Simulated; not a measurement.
**Geometry relaxation of CdTe**

System: CdTe (F-43m, 2 atoms in the cell).
Method: DFT PBE, scalar-relativistic, plane waves, PAW, no spin polarisation.

The structure derives from a Materials Project entry. Figures and captions count atoms from 1; the log counts them from 0 in places.

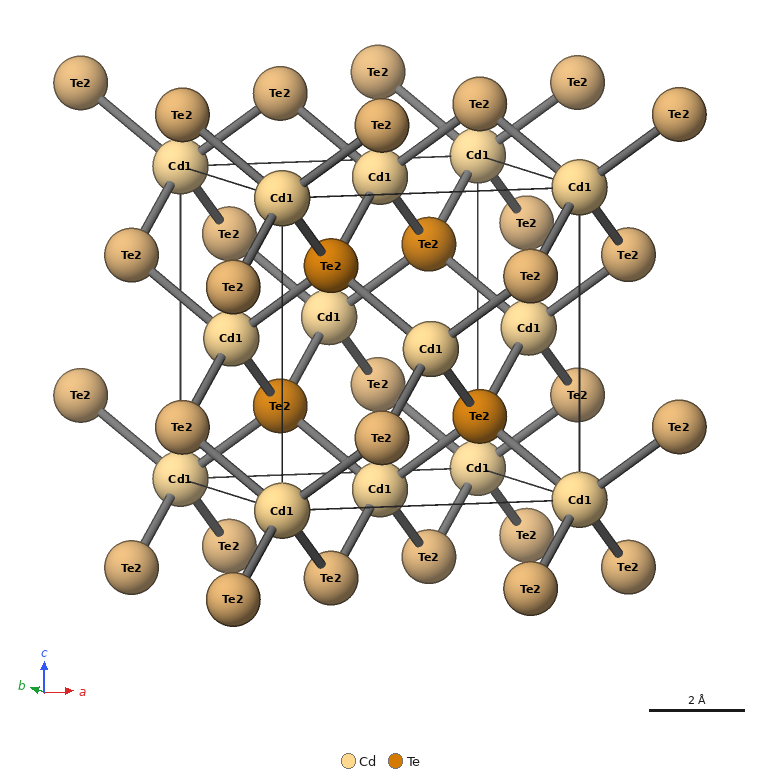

The starting structure (ball-and-stick view of the cell 4 times as large as that of the calculation, set on its symmetry axes, seen slightly off an axis; neighbours outside the cell are drawn fainter; atoms are numbered from 1 in the order of the input). An atom can appear more than once, as a periodic image. Near neighbours in the periodic cell (some may lie outside the picture): Cd has 4 Te at 2.87 Å; Te has 4 Cd at 2.87 Å.

### Summary

| quantity | value |
| --- | --- |
| outcome | converged |
| space group (tolerance 0.01 Å) | F-43m (216) |
| electrons treated | 36 |
| free energy | −15235.3387 eV |
| Fermi energy | 6.883 eV |
| gap on the k-point mesh | 0.58 eV |
| pressure | −0.03 GPa |
| final volume | 72.53 Å³ |
| largest force (length of the vector) at the end | under 0.001 eV/Å |
| final cell | a = 4.681 Å, b = 4.681 Å, c = 4.681 Å, α = 60.00°, β = 60.00°, γ = 60.00° |
| hardware | 8 threads of Arm Neoverse V1, 24 GiB of memory available, shared host |
| wall time | 1.8 s (CPU time 12 s) |
| peak memory | 0.34 GiB |

### The input
```yaml
crystal:
  lattice:
    - [0.0, 3.310020242, 3.310020242]
    - [3.310020242, 0.0, 3.310020242]
    - [3.310020242, 3.310020242, 0.0]
  atoms:
    - { symbol: Cd, position: [0.0, 0.0, 0.0] }
    - { symbol: Te, position: [0.25, 0.25, 0.25] }
basis:
  ecutwfc: 420
kpoints:
  mp_grid: { grid: [8, 8, 8] }
hamiltonian:
  xc: pbe
scf:
  occupations: { method: gaussian, width: 0.02 }
output:
  forces: true
  stress: true
  eigenvalues: true
  write_density: true
  write_potential: true
  elf: true
  volumetric_format: npy
relax:
  adjacent_minimum: "off"
  f_tol: 0.005
  max_steps: 80
  cell: { stress_tol: 0.05 }
```

Launched with:
```bash
dft run input.yaml --threads 8 --pin off --max-ram 16384MiB --backend cpu --events-out ev --progress --plain --runs-dir out
```

### Output
```
Engine: dft, aarch64-unknown-linux-gnu
Pseudopotentials: kind: paw
Pseudopotential: Cd, paw, valence charge 20, recommended cutoff 420 eV (normal), Cd.paw
Pseudopotential: Te, paw, valence charge 16, recommended cutoff 420 eV (normal), Te.paw
Functional definition: PBE
  parameter kappa = 0.804
  parameter beta = 0.06672455060314922
  exchange = pbe_x(kappa = kappa, mu = beta*pi^2/3)
  correlation = pbe_c(beta = beta)
Crystal: 2 atoms, lattice volume = 72.531 Å³
Basis set: ecut = 420 eV, 1411 PW (Γ), exchange–correlation on 64×64×64 points (8 copies of the dense FFT grid, shifted against one another)
Bands: 22, of which v1, the nominal top of the filled ones, is band 18 counted from 1 (17 counted from 0)
Symmetry: 24 space group operations
Space group: F-43m (ITA 216), of the structure as read, at distance tolerance 4.2e-5 Å
k-points: 29 of 512 (time reversal used)
Non-local potential: Cd, projectors of the file, l = 0: 3, l = 1: 2, l = 2: 2, l = 3: 1
Non-local potential: Te, projectors of the file, l = 0: 2, l = 1: 2, l = 2: 2, l = 3: 2
PAW form: soft (Blöchl's): semilocal exchange-correlation on the pseudo side does not see the compensation charge
PAW one-centre angular grid: Cd, 590 points (default); XC on 64 Gauss nodes
PAW one-centre angular grid: Te, 590 points (default); XC on 64 Gauss nodes
Initial density: superposition of atomic densities (neutral atoms: chi_scale 0, normalization atom), corrected by the library's trained network
Initial wavefunctions: pseudopotential atomic-orbital guess
Functional: x = pbe(κ = 0.804, μ = 0.2195149727645171), c = pbe(β = 0.06672455060314922)
SCF iter   1: F=—  HF=-15235.339412 eV  |F-HF|=—  |Δ(HF+E_count)|=         —  Δρ=1.47e-3  dr2=4.02e-3  ethr=1.77e-3  ⟨swp⟩=6.3  Hψ=3045  notcnv=0
preconditioner: auto → none  [insulator: Δε(μ)=0.557 eV  Ē_g=11.163 eV  σ=0.020 eV  W_gap=1.00  n_scr=14 (ndim 8)  ℏωp=18.5 eV  f_vac=0.207  D(μ)=0.00/eV (n_scr^D=0)  ε∞_Penn≈3.7]
SCF iter   2: F=—  HF=-15235.338565 eV  |F-HF|=—  |Δ(HF+E_count)|=   8.47e-4  Δρ=5.43e-4  dr2=2.21e-4  ethr=1.12e-5  ⟨swp⟩=2.8  Hψ=1286  notcnv=0
SCF iter   3: F=—  HF=-15235.338633 eV  |F-HF|=—  |Δ(HF+E_count)|=   6.80e-5  Δρ=1.96e-4  dr2=2.97e-5  ethr=6.13e-7  ⟨swp⟩=3.0  Hψ=1220  notcnv=0
SCF iter   4: F=—  HF=-15235.338666 eV  |F-HF|=—  |Δ(HF+E_count)|=   3.30e-5  Δρ=8.81e-5  dr2=8.13e-6  ethr=8.24e-8  ⟨swp⟩=2.4  Hψ=1017  notcnv=0
SCF iter   5: F=—  HF=-15235.338682 eV  |F-HF|=—  |Δ(HF+E_count)|=   1.54e-5  Δρ=2.47e-5  dr2=5.35e-7  ethr=2.26e-8  ⟨swp⟩=2.0  Hψ=899  notcnv=0
SCF iter   6: F=-15235.338684 eV  HF=-15235.338684 eV  |F-HF|=4.42e-8  |Δ(HF+E_count)|=   2.21e-6  Δρ=3.22e-6  dr2=9.37e-9  ethr=2.78e-10  ⟨swp⟩=11.8  Hψ=4556  notcnv=0
SCF 1 converged in 6 iterations: F = -15235.338684 eV  dr2 = 9.37e-9
  greatest PAW one-centre occupation: 1.000 electrons in one spin orbital (limit 2), on the Cd atom at site 0 (counted from 0), in its partial waves of l = 0
relax step   1: F+E_penalty+E_count = -15235.33868415 eV  Δ(F+E_penalty+E_count) = +0.000e0 eV  max|allowed force component| = 8.327e-17 eV/Å  Δτ_max = 0.0000 Å  P = -0.028 GPa  Ω = 72.531 Å³  (6 SCF iters, dr2 threshold 1.00e-7 eV, accepted)
Initial density: handed on by an earlier stage of this run
Initial wavefunctions: pseudopotential atomic-orbital guess (no wavefunctions were taken with the density)
iter 1 solved again at ethr=9.34e-8 eV; its pass at ethr=3.10e-3 eV (dr2=3.36e-5 eV) is discarded
SCF iter   1: F=—  HF=-15235.338680 eV  |F-HF|=—  |Δ(HF+E_count)|=         —  Δρ=3.13e-6  dr2=9.05e-9  ethr=9.34e-8  ⟨swp⟩=4.0  Hψ=4791  notcnv=0
eigensolver tolerance schedule: the retry pair's looser diagonalisation over-reported the residual by 3713.92 of it (diagonalisation noise at 0.13 of the residual, at the tolerance the schedule requests for it); recorded, not acted on — ethr = c·dr2/N_el stays at c = 1.0e-1
preconditioner: auto → none  [insulator: Δε(μ)=0.583 eV  Ē_g=11.149 eV  σ=0.020 eV  W_gap=1.00  n_scr=14 (ndim 8)  ℏωp=18.5 eV  f_vac=0.206  D(μ)=0.00/eV (n_scr^D=0)  ε∞_Penn≈3.8]
SCF iter   2: F=—  HF=-15235.338684 eV  |F-HF|=—  |Δ(HF+E_count)|=   4.36e-6  Δρ=1.80e-6  dr2=2.70e-9  ethr=2.51e-11  ⟨swp⟩=3.2  Hψ=1363  notcnv=0
SCF iter   3: F=—  HF=-15235.338684 eV  |F-HF|=—  |Δ(HF+E_count)|=   1.85e-8  Δρ=1.07e-6  dr2=8.05e-10  ethr=7.51e-12  ⟨swp⟩=3.0  Hψ=1351  notcnv=0
SCF iter   4: F=—  HF=-15235.338684 eV  |F-HF|=—  |Δ(HF+E_count)|=  1.87e-10  Δρ=2.13e-7  dr2=2.33e-11  ethr=2.24e-12  ⟨swp⟩=2.0  Hψ=870  notcnv=0
SCF iter   5: F=-15235.338684 eV  HF=-15235.338684 eV  |F-HF|=3.64e-12  |Δ(HF+E_count)|=  2.73e-11  Δρ=8.54e-8  dr2=3.79e-12  ethr=1.00e-12  ⟨swp⟩=6.3  Hψ=2908  notcnv=0
SCF 2 converged in 5 iterations: F = -15235.338684 eV  dr2 = 3.79e-12
relax step   2: F+E_penalty+E_count = -15235.33868416 eV  Δ(F+E_penalty+E_count) = -9.279e-9 eV  max|allowed force component| = 8.211e-17 eV/Å  Δτ_max = 0.0000 Å  P = -0.028 GPa  Ω = 72.531 Å³  stress off target by 2.77e-2 GPa  SCF on the basis re-selected at this cell (its energy is not comparable with the rows above)  (5 SCF iters)
```

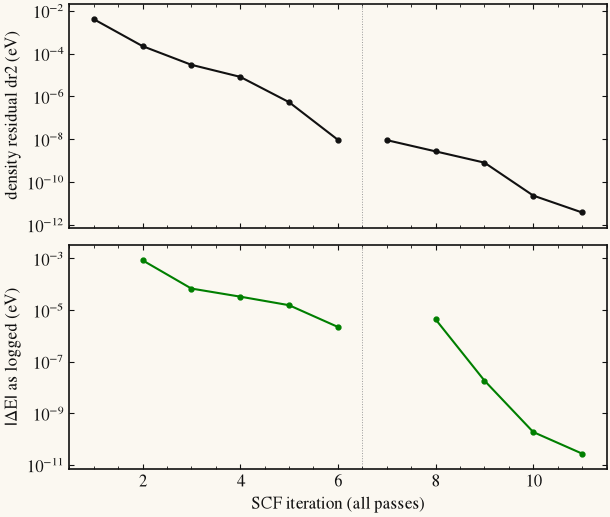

Convergence of the self-consistent field: density residual dr2 and size of the energy change against the SCF iteration. The dotted lines part the SCF passes of the relaxation: geometry steps, rejected trials and re-solves on a re-selected basis. The passes take 6 and 5 iterations.

```
basis re-selected at this cell: Δ(F+E_penalty+E_count) = -9.279e-9 eV, ΔP = +0.000 GPa vs the last step (what re-selecting the basis moved, of the pressure what is left beyond the Pulay correction that the steps carried, after the strain that the cell walked since its last selection, with what the two solves' SCF thresholds leave and, on support functions, any second-order correction that the steps lacked; it is no measure of the basis error at this ecutwfc). This SCF's stress stands 2.77e-2 GPa from its target on what of the cell is left free (relax.cell.stress_tol is 5.00e-2 GPa) and its largest allowed force component is 8.21e-17 eV/Å (relax.f_tol is 5.00e-3 eV/Å): within both
SCF converged after 5 iterations
Free energy (F): -15235.338684 eV
Harris-Foulkes:  -15235.338684 eV  (|F-HF|=3.64e-12)
Internal energy: -15235.338684 eV  (E = F + TS)
E sigma→0 (E₀):  -15235.338684 eV
Fermi energy:    6.882987 eV
--- Per-component energies (eV) ---
  E_band       = -815.457625
  E_kinetic    = 684.537923
  E_local      = -5557.363548  (includes V_loc(G=0)·N_el)
  E_nonlocal   = -276.744073
  E_hartree    = 2789.993539
  E_xc         = -300.451025
  E_vxc        = -324.975107  (∫ρ·V_xc dr)
  E_paw        = -8746.042101  (= ΣΔE_a)
  E_vpaw       = -920.899822  (= ΣTr[D̂ρ^β])
  E_aug_tail   = -0.000161  (compensation charges beyond the density's cutoff)
  E_ewald      = -3829.269238
  E_smearing   = -0.000000  (= −TS)
  E_closure    = -0.000000  (closes the sum)
  Σ components = -15235.338684   (vs F -15235.338684, Δ=0.00e0)
--- Forces (eV/Å), atoms counted from 1 ---
  atom   1  Cd     0.00000000     0.00000000    -0.00000000
  atom   2  Te    -0.00000000     0.00000000     0.00000000
  max |Σ_I F_I| component: 1.32e-16 eV/Å
--- Stress (GPa, compression-positive) ---
       -0.027693      -0.000000      -0.000000
       -0.000000      -0.027693       0.000000
       -0.000000       0.000000      -0.027693
  P = ⅓ Tr σ = -0.0277 GPa (-0.277 kbar)
--- Band table (eV; the first three rows and the last of 29) ---
  k-point 0: bands = ["-95.3852", "-56.4473", "-56.4473", "-56.4473", "-29.2976", "-29.2976", "-29.2976", "-29.2917", "-29.2917", "-4.2385", "-1.4883", "-1.4883", "-1.4883", "-1.2717", "-1.2717", "6.5912", "6.5912", "6.5912", "7.1741", "11.2450", "11.2450", "11.2450"]
  k-point 1: bands = ["-95.3852", "-56.4473", "-56.4473", "-56.4473", "-29.2977", "-29.2976", "-29.2976", "-29.2917", "-29.2917", "-4.1883", "-1.4792", "-1.4792", "-1.4459", "-1.2723", "-1.2723", "5.4114", "6.4717", "6.4717", "8.0706", "11.1923", "11.4382", "11.4382"]
  k-point 2: bands = ["-95.3852", "-56.4473", "-56.4473", "-56.4473", "-29.2977", "-29.2975", "-29.2975", "-29.2917", "-29.2917", "-4.0671", "-1.4587", "-1.4587", "-1.3088", "-1.2717", "-1.2717", "4.0333", "6.2155", "6.2155", "8.4717", "11.7571", "11.7571", "11.8380"]
  k-point 28: bands = ["-95.3852", "-56.4474", "-56.4474", "-56.4473", "-29.2977", "-29.2976", "-29.2972", "-29.2917", "-29.2915", "-3.7962", "-1.3873", "-1.3799", "-1.2952", "-1.2701", "-0.7875", "2.7066", "4.5156", "4.6548", "10.6218", "11.2942", "12.0794", "12.9333"]
--- Relaxed structure (1 steps of the walk, 1 accepted, 1 SCFs on fresh bases) ---
  F+E_penalty+E_count = -15235.33868416 eV   max|allowed force component| = 8.211e-17 eV/Å   (the final SCF, on the basis selected at the relaxed cell)
  cell:  # Å, volume = 72.5307 Å³
    - [0.0, 3.310020242, 3.310020242]
    - [3.310020242, 0.0, 3.310020242]
    - [3.310020242, 3.310020242, 0.0]
  atoms:
    - { symbol: Cd, position: [0.0, 0.0, 0.0] }
    - { symbol: Te, position: [0.24999999999999997, 0.24999999999999997, 0.24999999999999997] }
```

### Trajectory as extended XYZ (Å, eV, eV/Å), 2 frames, from step=1 to step=2
```
2
Lattice="0.0000 3.3100 3.3100 3.3100 0.0000 3.3100 3.3100 3.3100 0.0000" Properties=species:S:1:pos:R:3:forces:R:3 step=1 energy=-15235.33868 pressure_GPa=-0.03
Cd    0.0000    0.0000    0.0000    0.0000   0.0000   0.0000
Te    1.6550    1.6550    1.6550    0.0000   0.0000   0.0000
2
Lattice="0.0000 3.3100 3.3100 3.3100 0.0000 3.3100 3.3100 3.3100 0.0000" Properties=species:S:1:pos:R:3:forces:R:3 step=2 energy=-15235.33868 pressure_GPa=-0.03
Cd    0.0000    0.0000    0.0000    0.0000   0.0000   0.0000
Te    1.6550    1.6550    1.6550    0.0000   0.0000   0.0000
```

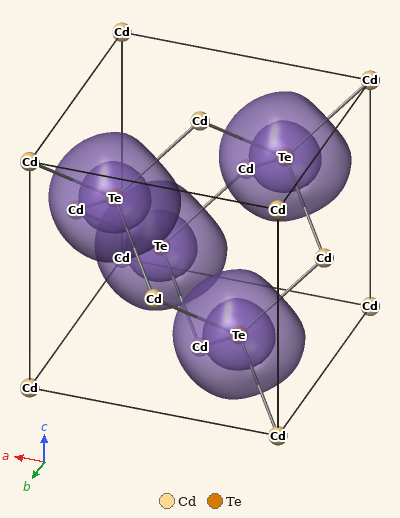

Isosurface of the electron localisation function at 0.5 (purple), seen at an oblique angle. Only the valence region is drawn (cores and ρ < 0.01 e/Å³ removed). Sticks mark near contacts. The outline is the cell set on symmetry axes. Values along the shortest contacts: Cd–Te (2.87 Å): the ELF peaks at about 0.70 in the valence shell of Te, 1.2 Å from its nucleus, and drops to about 0.15 between the two atoms. The fields are those of the smooth PAW valence density.

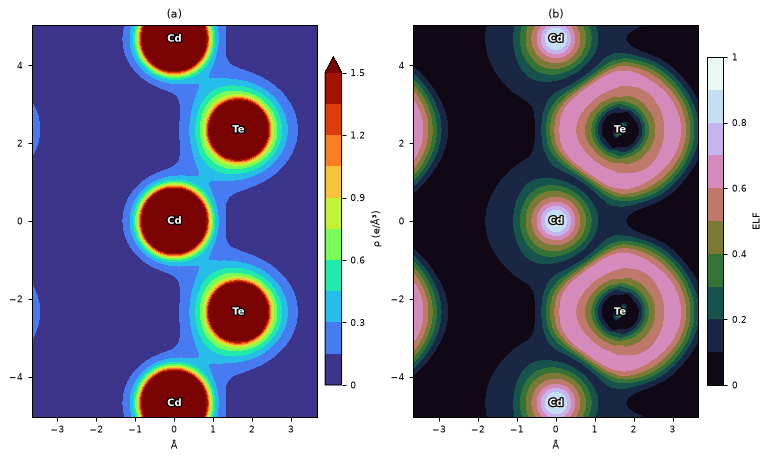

(a) valence charge density (pseudo); (b) electron localisation function on the (110) plane of the conventional cell. Cd–Te (2.87 Å): ρ is about 0.32 e/Å³ halfway; the ELF peaks at about 0.70 in the valence shell of Te, 1.2 Å from its nucleus, and drops to about 0.15 between the two atoms. Away from the nuclei the density in this plane falls to 0.006 e/Å³ at its lowest. The strong features right at Cd lie inside the PAW spheres (semicore, d or f shells) and say nothing about bonding.
